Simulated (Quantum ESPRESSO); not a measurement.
# MnO (Fm-3m) in Quantum ESPRESSO: reference runs

How does MnO come out in PBEsol? The cell is run as given and disturbed.

Program: Quantum ESPRESSO 7.5. These are calculated values, not measurements. Logs are shortened: lines on timing, memory, paths and dates and some standing lists are left out, and cuts for length are marked.

**1. Starting point**

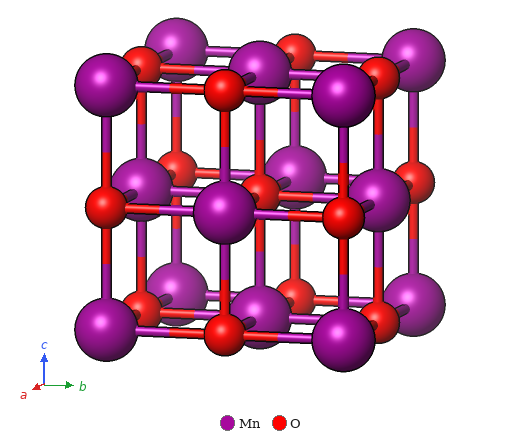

The structure, seen slightly off an axis (manganese purple, oxygen red).

The cell is a database's computed one.

**2. Single point, PBEsol, collinear spin, ferromagnetic start**

Input file pw.in:

```
&CONTROL
  calculation = 'scf'
  prefix = 'pwscf'
  outdir = './tmp'
  pseudo_dir = './pseudo'
  tprnfor = .true.
  tstress = .true.
  disk_io = 'low'
/
&SYSTEM
  ibrav = 0
  nat = 2
  ntyp = 2
  ecutwfc = 45
  ecutrho = 360
  nbnd = 20
  occupations = 'smearing'
  smearing = 'fd'
  degauss = 0.00367493
  nspin = 2
  starting_magnetization(1) = 0.2667
  starting_magnetization(2) = 0
/
&ELECTRONS
  conv_thr = 4d-10
  electron_maxstep = 120
  mixing_beta = 0.3
/
ATOMIC_SPECIES
Mn    54.9380 mn_pbesol_v1.5.uspp.F.UPF
O     15.9990 o_pbesol_v1.2.uspp.F.UPF
CELL_PARAMETERS angstrom
   0.0000000000    2.2239077028    2.2239077028
   2.2239077028    0.0000000000    2.2239077028
   2.2239077028    2.2239077028    0.0000000000
ATOMIC_POSITIONS crystal
Mn     0.0000000000    0.0000000000    0.0000000000
O      0.5000000000    0.5000000000    0.5000000000
K_POINTS automatic
10 10 10 0 0 0
```

Input file pp_density.in:

```
&INPUTPP
  prefix = 'pwscf'
  outdir = './tmp'
  filplot = 'density.dat'
  plot_num = 0
/
&PLOT
  nfile = 1
  filepp(1) = 'density.dat'
  iflag = 3
  output_format = 6
  fileout = 'density.cube'
/
```

Input file pp_potential.in:

```
&INPUTPP
  prefix = 'pwscf'
  outdir = './tmp'
  filplot = 'potential.dat'
  plot_num = 11
/
&PLOT
  nfile = 1
  filepp(1) = 'potential.dat'
  iflag = 3
  output_format = 6
  fileout = 'potential.cube'
/
```

Input file pp_spin.in:

```
&INPUTPP
  prefix = 'pwscf'
  outdir = './tmp'
  filplot = 'spin.dat'
  plot_num = 6
/
&PLOT
  nfile = 1
  filepp(1) = 'spin.dat'
  iflag = 3
  output_format = 6
  fileout = 'spin.cube'
/
```

Potentials or basis: GBRV 1.5 PBEsol.

The run is started by

```bash
$ OMP_NUM_THREADS=1 mpirun -n 2 pw.x -nk 2 -in pw.in > pw.out
$ OMP_NUM_THREADS=1 mpirun -n 1 pp.x -in pp_density.in > pp_density.out
$ OMP_NUM_THREADS=1 mpirun -n 1 pp.x -in pp_potential.in > pp_potential.out
$ OMP_NUM_THREADS=1 mpirun -n 1 pp.x -in pp_spin.in > pp_spin.out
```

pw.out:

```text
This program is part of the open-source Quantum ESPRESSO suite
     for quantum simulation of materials; please cite
[... 6 lines left out ...]
     using ibrav=0 with symmetry is DISCOURAGED, use correct ibrav instead

     K-points division:     npool     =       2
     Subspace diagonalization in iterative solution of the eigenvalue problem:
     a serial algorithm will be used

     G-vector sticks info
     --------------------
     sticks:   dense  smooth     PW     G-vecs:    dense   smooth      PW
     Sum         871     433    151                17153     5985    1139

     Using Slab Decomposition

     bravais-lattice index     =            0
     lattice parameter (alat)  =       5.9433  a.u.
     unit-cell volume          =     148.4489 (a.u.)^3
     number of atoms/cell      =            2
     number of atomic types    =            2
     number of electrons       =        21.00
     number of Kohn-Sham states=           20
     kinetic-energy cutoff     =      45.0000  Ry
     charge density cutoff     =     360.0000  Ry
     scf convergence threshold =      4.0E-10
     mixing beta               =       0.3000
     number of iterations used =            8  plain     mixing
     Exchange-correlation= SLA  PW   PSX  PSC
                           (   1   4  10   8   0   0   0)

     celldm(1)=   5.943341  celldm(2)=   0.000000  celldm(3)=   0.000000
     celldm(4)=   0.000000  celldm(5)=   0.000000  celldm(6)=   0.000000

     crystal axes: (cart. coord. in units of alat)
               a(1) = (   0.000000   0.707107   0.707107 )
               a(2) = (   0.707107   0.000000   0.707107 )
               a(3) = (   0.707107   0.707107   0.000000 )

     reciprocal axes: (cart. coord. in units 2 pi/alat)
               b(1) = ( -0.707107  0.707107  0.707107 )
               b(2) = (  0.707107 -0.707107  0.707107 )
               b(3) = (  0.707107  0.707107 -0.707107 )

     PseudoPot. # 1 for Mn read from file:
     mn_pbesol_v1.5.uspp.F.UPF
     Pseudo is Ultrasoft + core correction, Zval = 15.0
     Generated by new atomic code, or converted to UPF format
     Using radial grid of  859 points,  6 beta functions with:
                l(1) =   0
                l(2) =   0
                l(3) =   1
                l(4) =   1
                l(5) =   2
                l(6) =   2
     Q(r) pseudized with  8 coefficients,  rinner =    0.950   0.950   0.950
                                                       0.950   0.950

     PseudoPot. # 2 for O  read from file:
     o_pbesol_v1.2.uspp.F.UPF
     Pseudo is Ultrasoft + core correction, Zval =  6.0
     Generated by new atomic code, or converted to UPF format
     Using radial grid of  737 points,  5 beta functions with:
                l(1) =   0
                l(2) =   0
                l(3) =   1
                l(4) =   1
                l(5) =   2
     Q(r) pseudized with  8 coefficients,  rinner =    0.900   0.900   0.900
                                                       0.900   0.900

     atomic species   valence    mass     pseudopotential
     Mn               15.00    54.93800     Mn( 1.00)
     O                 6.00    15.99900     O ( 1.00)

     Starting magnetic structure
     atomic species   magnetization
     Mn              0.267
     O               0.000

     48 Sym. Ops., with inversion, found

   Cartesian axes

     site n.     atom                  positions (alat units)
         1        Mn     tau(   1) = (   0.0000000   0.0000000   0.0000000  )
         2        O      tau(   2) = (   0.7071068   0.7071068   0.7071068  )

     number of k points=    47  Fermi-Dirac smearing, width (Ry)=  0.0037
                       cart. coord. in units 2pi/alat
        k(    1) = (   0.0000000   0.0000000   0.0000000), wk =   0.0010000
        k(    2) = (   0.0707107   0.0707107  -0.0707107), wk =   0.0080000
        k(    3) = (   0.1414214   0.1414214  -0.1414214), wk =   0.0080000
        k(    4) = (   0.2121320   0.2121320  -0.2121320), wk =   0.0080000
        k(    5) = (   0.2828427   0.2828427  -0.2828427), wk =   0.0080000
        k(    6) = (  -0.3535534  -0.3535534   0.3535534), wk =   0.0040000
[... 39 lines left out ...]
        k(   46) = (  -0.0707107  -0.3535534   0.6363961), wk =   0.0240000
        k(   47) = (  -0.7071068   0.2828427   0.0000000), wk =   0.0120000

     Dense  grid:    17153 G-vectors     FFT dimensions: (  36,  36,  36)

     Smooth grid:     5985 G-vectors     FFT dimensions: (  25,  25,  25)

     Check: negative core charge=   -0.000018
     Generating pointlists ...
     new r_m :   0.2917 (alat units)  1.7336 (a.u.) for type    1
     new r_m :   0.2917 (alat units)  1.7336 (a.u.) for type    2

     Initial potential from superposition of free atoms

     starting charge      20.4999, renormalised to      21.0000
     Starting wfcs are   17 randomized atomic wfcs +    3 random wfcs

     Self-consistent Calculation

     iteration #  1     ecut=    45.00 Ry     beta= 0.30
     Davidson diagonalization with overlap
     ethr =  1.00E-02,  avg # of iterations =  5.1

     total energy              =    -243.12727450 Ry
     estimated scf accuracy    <       0.76002236 Ry

     total magnetization       =     4.28 Bohr mag/cell
     absolute magnetization    =     4.28 Bohr mag/cell

     iteration #  2     ecut=    45.00 Ry     beta= 0.30
     Davidson diagonalization with overlap
     ethr =  3.62E-03,  avg # of iterations =  1.5

     total energy              =    -243.30854313 Ry
     estimated scf accuracy    <       0.09551773 Ry

     total magnetization       =     4.38 Bohr mag/cell
     absolute magnetization    =     4.38 Bohr mag/cell
[... 89 lines left out ...]
     total energy              =    -243.33191909 Ry
     estimated scf accuracy    <       0.00000002 Ry

     total magnetization       =     4.78 Bohr mag/cell
     absolute magnetization    =     4.78 Bohr mag/cell

     iteration # 11     ecut=    45.00 Ry     beta= 0.30
     Davidson diagonalization with overlap
     ethr =  7.79E-11,  avg # of iterations =  1.4

     negative rho (up, down):  0.000E+00 2.969E-04

     Magnetic moment per site  (integrated on atomic sphere of radius R)
     atom   1 (R=0.292)  charge= 12.5936  magn=  4.0501
     atom   2 (R=0.292)  charge=  5.9146  magn=  0.2342

     End of self-consistent calculation

 ------ SPIN UP ------------

          k = 0.0000 0.0000 0.0000 (   749 PWs)   bands (ev):

   -68.2404 -37.0869 -37.0869 -37.0869  -7.0367   9.3661   9.3661   9.3661
     9.9553   9.9553   9.9553  10.4850  10.4850  12.5393  26.8954  29.2092
    29.2092  29.2092  32.5930  32.5930

          k = 0.0707 0.0707-0.0707 (   743 PWs)   bands (ev):

   -68.2398 -37.0931 -37.0876 -37.0876  -6.9496   8.4886   8.8324   8.8324
    10.0732  10.0732  10.2064  11.0269  11.0269  13.2427  25.7972  28.8672
    28.8672  29.4586  31.9353  31.9353

          k = 0.1414 0.1414-0.1414 (   769 PWs)   bands (ev):

   -68.2381 -37.1094 -37.0898 -37.0898  -6.7128   7.1437   8.1026   8.1026
    10.2868  10.2868  10.4635  11.8842  11.8842  14.5546  23.8367  27.6792
    27.6792  29.8870  31.8606  31.8606

          k = 0.2121 0.2121-0.2121 (   763 PWs)   bands (ev):
[... 155 lines left out ...]
          k = 0.0000-0.5657 0.5657 (   746 PWs)   bands (ev):

   -68.2317 -37.1386 -37.1201 -37.1072  -6.0059   6.2489   6.9130   7.7357
     9.8593  11.0499  11.1974  11.4869  11.8483  18.9718  20.8893  21.7880
    26.3038  27.9123  35.4353  37.9247

          k =-0.7071 0.0000 0.0000 (   740 PWs)   bands (ev):

   -68.2316 -37.1450 -37.1107 -37.1107  -6.0655   6.0843   8.3113   8.3113
     8.9278  10.9191  11.1467  11.1467  11.2749  18.0331  20.8379  23.3758
    26.6181  26.6181  36.9963  39.0151

          k = 0.2828 0.1414 0.0000 (   766 PWs)   bands (ev):

   -68.2368 -37.1150 -37.0978 -37.0921  -6.5495   6.5098   7.9004   8.1347
     9.9984  10.6828  10.9349  11.1052  12.2770  15.7745  23.6716  24.9776
    27.4539  28.6303  33.1669  34.4860

          k = 0.3536 0.2121-0.0707 (   759 PWs)   bands (ev):

   -68.2351 -37.1289 -37.1029 -37.0946  -6.2981   5.8853   7.3836   7.6311
    10.2245  10.8183  11.0764  11.6178  12.8357  16.8590  22.2319  23.7632
    26.3861  29.6719  33.9849  34.4908

          k =-0.2828-0.4243 0.5657 (   759 PWs)   bands (ev):

   -68.2336 -37.1407 -37.1057 -37.0975  -6.0836   5.4165   7.0225   7.2632
    10.4996  10.8902  11.1894  12.1916  13.0711  17.6940  20.9933  23.2403
    25.5449  30.9130  33.6105  34.7212

          k =-0.2121-0.3536 0.4950 (   754 PWs)   bands (ev):
[... 65 lines left out ...]
          k =-0.0707-0.3536 0.6364 (   746 PWs)   bands (ev):

   -68.2318 -37.1316 -37.1248 -37.1082  -5.9705   6.2740   6.6929   7.1136
    10.6675  10.7405  11.1717  11.4213  12.3758  20.1297  20.5856  21.4735
    24.4788  31.3209  31.7184  39.0769

          k =-0.7071 0.2828 0.0000 (   752 PWs)   bands (ev):

   -68.2316 -37.1332 -37.1226 -37.1113  -5.9753   6.4381   6.9305   7.0212
    10.4514  10.9419  11.1474  11.1906  12.1587  19.7502  21.0487  21.6196
    24.2934  30.1674  33.0207  38.6188

 ------ SPIN DOWN ----------

          k = 0.0000 0.0000 0.0000 (   749 PWs)   bands (ev):

   -63.3224 -32.2748 -32.2748 -32.2748  -6.5491   9.8094   9.8094   9.8094
    13.8644  13.9241  13.9241  13.9241  14.5780  14.5780  27.6200  30.8102
    30.8102  30.8102  34.9316  34.9316

          k = 0.0707 0.0707-0.0707 (   743 PWs)   bands (ev):

   -63.3216 -32.2829 -32.2757 -32.2757  -6.4648   9.1920   9.6148   9.6148
    13.9573  14.0438  14.0438  14.5121  14.8243  14.8243  26.9644  30.5020
    30.5020  30.8512  33.9665  33.9665

          k = 0.1414 0.1414-0.1414 (   769 PWs)   bands (ev):

   -63.3196 -32.3041 -32.2783 -32.2783  -6.2363   7.9938   9.1786   9.1786
    14.1097  14.3446  14.3446  15.4277  15.4277  15.7697  25.3782  29.3558
    29.3558  31.3006  33.6044  33.6044

          k = 0.2121 0.2121-0.2121 (   763 PWs)   bands (ev):
[... 155 lines left out ...]
          k = 0.0000-0.5657 0.5657 (   746 PWs)   bands (ev):

   -63.3117 -32.3405 -32.3172 -32.3002  -5.5485   6.9400   7.7924   8.6010
    13.2327  15.4648  15.4967  15.5488  15.7761  20.8678  22.0147  23.5576
    27.8221  29.5026  36.3610  39.3110

          k =-0.7071 0.0000 0.0000 (   740 PWs)   bands (ev):

   -63.3116 -32.3487 -32.3048 -32.3048  -5.6030   6.7108   8.8218   8.8218
    12.3049  15.1807  15.3841  15.6338  15.6338  20.0556  21.8298  25.4561
    28.1016  28.1016  38.4721  40.0537

          k = 0.2828 0.1414 0.0000 (   766 PWs)   bands (ev):

   -63.3180 -32.3112 -32.2885 -32.2811  -6.0783   7.4514   8.9695   9.0470
    13.6958  14.7351  14.8299  14.9087  15.5824  17.3402  25.2745  26.7292
    29.2278  30.1380  34.4304  36.1673

          k = 0.3536 0.2121-0.0707 (   759 PWs)   bands (ev):

   -63.3158 -32.3293 -32.2950 -32.2841  -5.8367   6.8135   8.5111   8.6717
    13.9380  14.9669  15.1471  15.3241  16.2433  18.2848  23.8973  25.4468
    28.0358  31.1540  35.3800  35.9879

          k =-0.2828-0.4243 0.5657 (   759 PWs)   bands (ev):

   -63.3141 -32.3445 -32.2984 -32.2877  -5.6312   6.3382   8.1303   8.4222
    14.3519  15.1659  15.2201  15.8334  16.6146  19.0617  22.6457  24.8486
    27.0832  32.3405  35.0451  36.1084

          k =-0.2121-0.3536 0.4950 (   754 PWs)   bands (ev):
[... 65 lines left out ...]
          k =-0.0707-0.3536 0.6364 (   746 PWs)   bands (ev):

   -63.3119 -32.3319 -32.3228 -32.3017  -5.5168   7.1184   7.5171   8.1140
    14.4800  14.5220  15.4751  15.5880  16.2200  21.9263  22.0306  22.9692
    26.0431  32.6306  33.0515  40.2274

          k =-0.7071 0.2828 0.0000 (   752 PWs)   bands (ev):

   -63.3116 -32.3336 -32.3200 -32.3058  -5.5200   7.1777   7.7511   7.9992
    13.9345  14.9059  15.3617  15.6352  16.0695  21.6108  22.3394  23.2226
    25.8733  31.5918  34.2129  40.0376

     the Fermi energy is    13.1740 ev

!    total energy              =    -243.33191912 Ry
     estimated scf accuracy    <          3.7E-10 Ry
     smearing contrib. (-TS)   =      -0.00057853 Ry
     internal energy E=F+TS    =    -243.33134059 Ry

     The total energy is F=E-TS. E is the sum of the following terms:
     one-electron contribution =    -109.51452369 Ry
     hartree contribution      =      65.60714223 Ry
     xc contribution           =     -33.71597908 Ry
     ewald contribution        =    -165.70798005 Ry

     total magnetization       =     4.78 Bohr mag/cell
     absolute magnetization    =     4.78 Bohr mag/cell

     convergence has been achieved in  11 iterations

     negative rho (up, down):  0.000E+00 2.969E-04

     Forces acting on atoms (cartesian axes, Ry/au):

     atom    1 type  1   force =    -0.00000000    0.00000000   -0.00000000
     atom    2 type  2   force =    -0.00000000   -0.00000000    0.00000000

     Total force =     0.000000     Total SCF correction =     0.000000

     Computing stress (Cartesian axis) and pressure

     negative rho (up, down):  0.000E+00 2.969E-04
          total   stress  (Ry/bohr**3)                   (kbar)     P=      -68.75
  -0.00046737   0.00000000   0.00000000          -68.75        0.00        0.00
   0.00000000  -0.00046737   0.00000000            0.00      -68.75        0.00
   0.00000000   0.00000000  -0.00046737            0.00        0.00      -68.75

=------------------------------------------------------------------------------=
   JOB DONE.
=------------------------------------------------------------------------------=
```

It took 14 s on 2 MPI ranks of Arm Neoverse V2, shared host; peak memory 0.18 GiB.

Results:

- Free energy: -3310.6994 eV
- Pressure: -6.9 GPa
- Band gap on the k mesh: none (metal or under the smearing width)
- Net moment: 4.78 μB per cell
- Absolute moment: 4.78 μB per cell
- Site moments: Mn +4.05; O +0.23 μB
- Valence electrons inside the program's atomic spheres: Mn 12.59; O 5.91

Levels at points of the mesh, in eV from the Fermi level:
Spin up:
```csv
k point,band 11,band 12,band 13,band 14,band 15,band 16
"(0.00, 0.00, 0.00)",-3.22,-2.69,-2.69,-0.63,13.72,16.04
"(0.00, 0.00, -0.50)",-1.87,0.21,0.21,3.30,7.61,11.65
"(0.00, -0.50, -0.50)",-2.03,-2.03,-1.90,4.86,7.66,10.20
```
Spin down:
```tsv
k point	band 5	band 6	band 7	band 8	band 9	band 10	band 11	band 12
(0.00, 0.00, 0.00)	-19.72	-3.36	-3.36	-3.36	0.69	0.75	0.75	0.75
(0.00, 0.00, -0.50)	-18.74	-7.43	-4.86	-4.86	1.96	2.01	2.01	3.70
(0.00, -0.50, -0.50)	-18.78	-6.46	-4.35	-4.35	-0.87	2.01	2.21	2.46
```

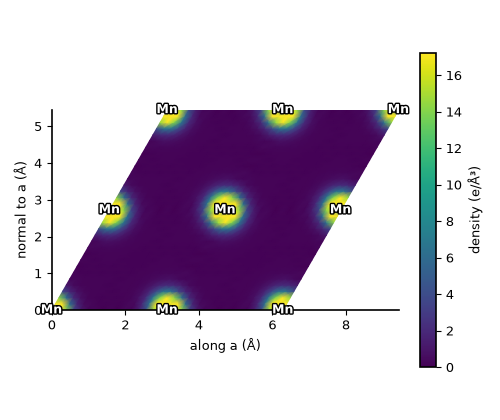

Electron density as the program wrote it (valence pseudo-density) in the ac plane at y = 0.000 (fractional), which holds Mn.

Caveat: a cell with one magnetic atom can't hold antiferromagnetic order, which such compounds often take; semilocal functionals often make such compounds metallic where correlation or magnetic order opens a gap, which also shifts bond lengths. With open d or f shells a metallic result of PBEsol can be an artefact of self-interaction; +U or a hybrid may open a gap.

(Part 1 of 2 ends here.)
